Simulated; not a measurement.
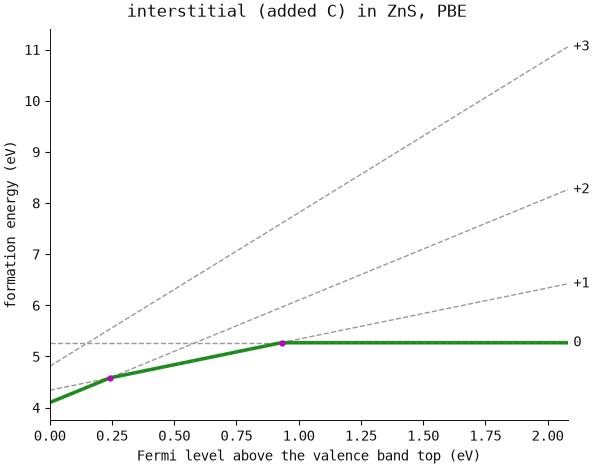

Figure. Formation energy of each charge state against the Fermi level for interstitial (added C) in ZnS. The thick line follows the lowest charge state; the axis spans the host's computed gap.

The stable charge changes at 0.24 eV (+2/+1) and 0.93 eV (+1/0) above the valence band top. Of the charges run, the lowest is +2 at the valence band top, 0 at mid-gap and 0 at the conduction band bottom, 2.08 eV higher. With the Fermi level at mid-gap the formation energy is 5.3 eV against the elements' standard states.

How it was computed, with an electronic-structure code: charge states of a point defect in a periodic supercell, each relaxed, energies over the elements' standard states with the Fermi level at the host's valence band top, point-charge and potential alignment terms added, no band filling term, levels over that top; plane waves with PAW datasets; energies extrapolated to zero smearing. Level: PBE, allowed.

- host atoms in supercell: 36
- wave cutoff: 420 eV
- k mesh: 2×2×2
- occupations: Gaussian
- smearing width: 0.01 eV
- k shift: (0.5, 0.5, 0.5) (mesh steps)
- start displacement: 0.06 Å
- defect kind: interstitial
- removed element: none
- added element: C
- defect place: (0, 0, 0.4286) (fraction of the host cell vector)
- host gap: 2.081 eV
- static dielectric xx yy zz: (9, 9, 9.61)

Cell as given: a = 3.844 Å, b = 3.844 Å, c = 6.305 Å, α = 90.00°, β = 90.00°, γ = 120.00°; 4 atoms.

Keep in mind: a crossing between the sampled k points may be missed; bands overlap; charged cell in a neutralising background; coarse k mesh; potential alignment in doubt; random start near the defect, other minima possible; small supercell; starting moments lost.

Wall-clock times: PBE single point (36 atoms), 5.3 s on 4 threads of Intel Xeon Platinum 8488C (Sapphire Rapids); PBE relaxation (4 runs, 37 atoms), 86 s to 2.6 min each on 4 threads of AMD EPYC 9R45 (Zen 5). Launch command: `dft run input.yaml --threads 4 --pin off --max-ram 10240MiB --backend cpu --events-out ev --progress --plain --runs-dir out`. Each time covers all that its run computed. The machines were shared with other jobs. The program was a development build.
